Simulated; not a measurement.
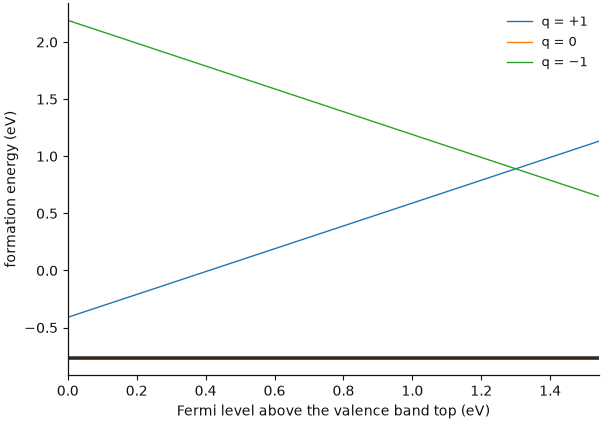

Method: charge states of a point defect in a periodic supercell, each relaxed, energies over the elements' standard states with the Fermi level at the host's valence band top, point-charge and potential alignment terms added, no band filling term, levels over that top; plane waves with PAW datasets; energies extrapolated to zero smearing. Level: PBE, allowed.

- host atoms in supercell: 32
- wave cutoff: 420 eV
- k mesh: 2×2×2
- occupations: Gaussian
- smearing width: 0.01 eV
- k shift: (0, 0, 0) (mesh steps)
- start displacement: 0 Å
- defect kind: substitution
- removed element: Ga
- added element: Y
- defect place: (0, 0, 0) (fraction of the host cell vector)
- host gap: 1.541 eV
- static dielectric xx yy zz: (11, 11, 11)

Cell as given: a = 3.216 Å, b = 3.216 Å, c = 3.216 Å, α = 60.00°, β = 60.00°, γ = 60.00°; 2 atoms.

**Figure.** Formation energy of each charge state against the Fermi level for substitution (removed Ga, added Y) in GaN. The thick line follows the lowest charge state; the axis spans the host's computed gap.

Of the charges run, 0 is the lowest at every Fermi level in the gap, so no transition level between them lies inside it. Of the charges run, the lowest is 0 at the valence band top, 0 at mid-gap and 0 at the conduction band bottom, 1.54 eV higher. With the Fermi level at mid-gap the formation energy is −0.8 eV against the elements' standard states.

Keep in mind: a crossing between the sampled k points may be missed; bands overlap; charged cell in a neutralising background; coarse k mesh; fractional moment from partly filled bands; narrow smearing for a metal; potential alignment in doubt; small supercell; starting moments lost; symmetry that the supercell leaves at the site kept.

Wall-clock times with 32 atoms in the input: PBE single point, 8 s on 4 threads of Arm Neoverse N1; PBE relaxation (3 runs), 20 to 39 s each on 4 threads of Arm Neoverse V1. Launch command: `dft run input.yaml --threads 4 --pin off --max-ram 8192MiB --backend cpu --events-out ev --progress --plain --runs-dir out`. The times give a sense of scale, and aren't a controlled comparison. The machines were shared with other jobs. The program was a development build.
